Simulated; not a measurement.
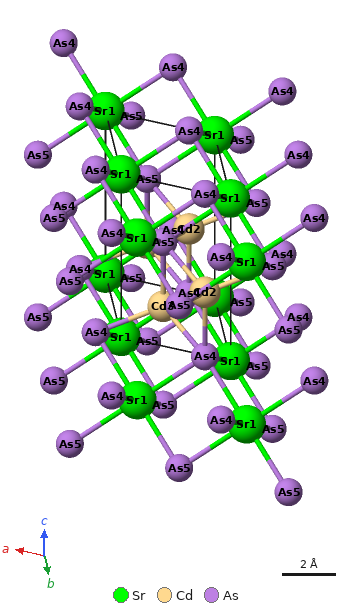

The starting point is a symmetric starting cell of SrCd2As2 (made from another compound by putting Sr in place of Ca). Style: ball-and-stick. Shown: the cell of the calculation, repeated 1 × 2 × 1 with one cell outlined, from a free direction.

All numbers below come from an electronic-structure code, DFT PBE, scalar-relativistic, plane waves, PAW. Set-up: plane-wave cutoff 420 eV; k-point mesh 9 × 9 × 6; occupations gaussian; smearing width 0.01 eV; no spin polarisation.

The variant: The cell is strained by −4.4 % along c and +1.6 % across it (volume −1.3 %) and atoms are displaced by up to 0.37 Å (root mean square over those that move 0.27 Å) relative to the cell: As4 0.09 Å along +c, Cd3 0.37 Å along −c. No relaxation follows. The starting cell wasn't computed here and needn't be at equilibrium, so the pressure needn't be due to the change alone.

Q: What is the effect?

A: The pressure is 3.8 GPa (not all of it need come from the change, since the unchanged cell can be under pressure at this level too). The principal stresses (compression positive) are 3.9 GPa along c and 3.7 GPa across it. The largest forces, 0.94 eV/Å, act on Cd2 and Cd3; on Cd2 it points along −c. The forces point straight back along the displacements (cosine −0.97). Among the bonded contacts that change: As–Cd 2.883 → 3.035 Å, As–Cd 2.742 → 2.653 Å, As–Sr 3.108 → 3.152 Å. The space group stays P-3m1 (No. 164).

Drawn alike, the variant:

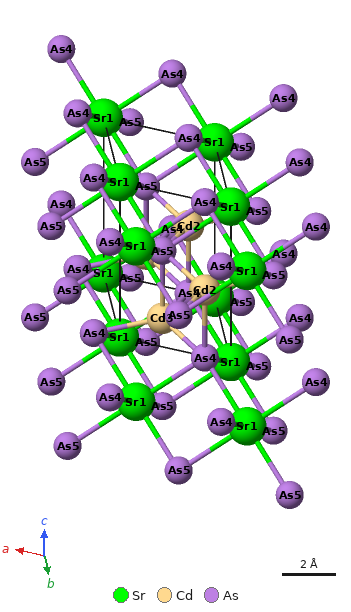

Time and hardware: the PBE single point behind this (5 atoms in its input) took 37 s of wall time on one thread (processor not recorded). The program was a development build.
